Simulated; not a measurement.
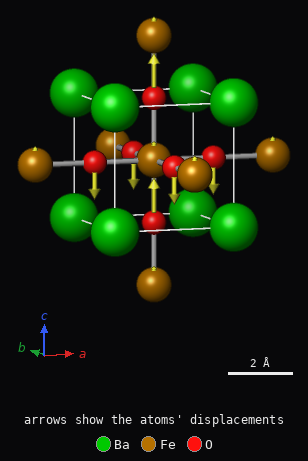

One vibrational mode of crystalline BaFeO$_{3}$ at the zone centre. The yellow arrows are the displacements of the atoms (eigenvector over the root of the mass), of arbitrary overall length and sign. A ball-and-stick model of the cell of the calculation, seen slightly off an axis. Only the shorter bonds are drawn.

These are results of DFT PBE, scalar-relativistic, plane waves, PAW, not measurements. Settings: plane-wave cutoff 420 eV; k-point mesh 10 × 10 × 10; occupations gaussian; smearing width 0.2 eV; collinear spin.

The frequencies depend somewhat on the k-mesh and the smearing.

> Give the symmetry, activity and frequency of this mode.

This is the T₁u mode (triply degenerate; one member of the set is drawn) at 424 cm⁻¹, the highest optical level, infrared-active by symmetry. The Ba atoms hardly move; it stretches short Fe–O bonds (1.97 Å); the kinetic energy is shared as O 97 %, Fe 3 %. In this calculation the crystal has no gap, so free carriers would screen its infrared response.

The PBE phonon run behind this took 49 min of wall time on one thread of Intel Xeon at 2.7 GHz, with a peak memory of 1.9 GiB. Launch command: `dft run input.yaml --threads 1 --pin off --max-ram 2560MiB --backend cpu --events-out ev --progress --plain --runs-dir out`. The host was shared with other jobs. The program was a development build.
